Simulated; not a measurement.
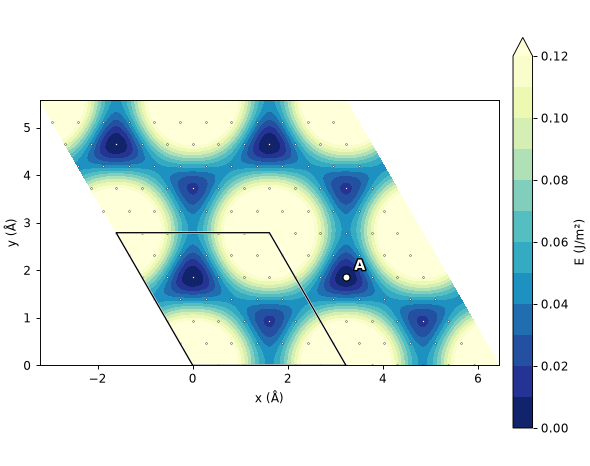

A bilayer of two WSeS sheets (1H type) (6 atoms in the cell). The upper layer of a bilayer is slid over the lower one; relaxed at each slide: the heights of all atoms; the origin of the map has Se4 above S3. Places are given modulo a cell vector. The map is drawn in real space over the plane of the slide. Grid: 6 × 6 points; 10 points were computed and 26 follow by symmetry. Energies are in J/m², from the lowest grid point. The calculation used an electronic-structure code, DFT PBE+D3(BJ), scalar-relativistic, plane waves, PAW. Settings: cutoff 420 eV, k-mesh 9×9×1, gaussian smearing 0.05 eV, no spin polarisation.

In the figure: filled contours, dots at the grid points, the outline of one cell of the 2 × 2 shown, one colour for all values above the top of the scale, the point A. Between grid points the surface is interpolated.

What is the easiest way out of the well at A, and how high is the barrier?

The easiest path leads from the well at (2/6, 4/6) of the cell vectors to the well at (4/6, 2/6) of the cell vectors, about 0.017 J/m² higher. Its highest point lies about 0.047 J/m² above the bottom of the first well on the interpolated surface, at about (0.97, 0.48) of the cell vectors. Seen from the upper well the barrier is about 0.03 J/m². This is the barrier on the constrained surface; relaxing the other coordinates would change it.

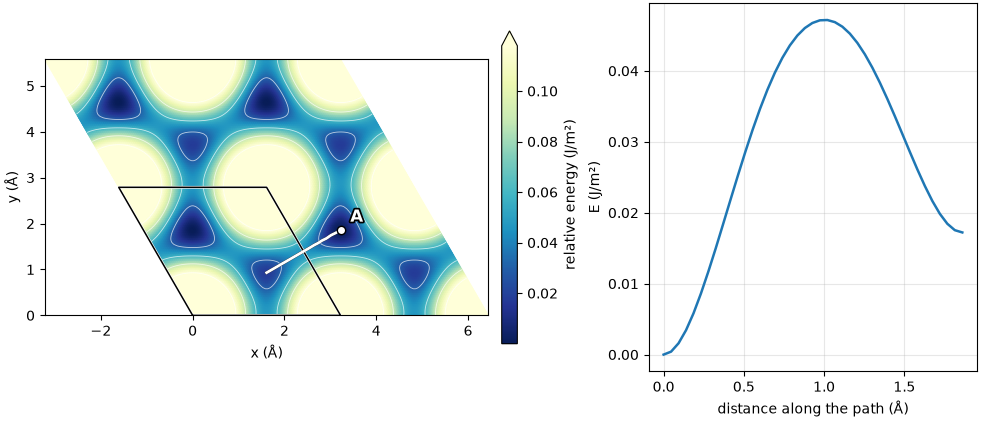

Drawn: a smooth colour map with a few white contour lines, a line along the lowest path, the outline of one cell of the 2 × 2 shown, one colour for all values above the top of the scale, the energy along the path at the right. Between grid points the surface is interpolated.

Timing: the run behind this (6 atoms in its input) needed 24 min on one thread of Arm Neoverse V1. The command was `dft run input.yaml --threads 1 --pin off --max-ram 3072MiB --backend cpu --events-out ev --progress --plain --runs-dir out`. The host was shared, so the time is rough. The program was a development build.
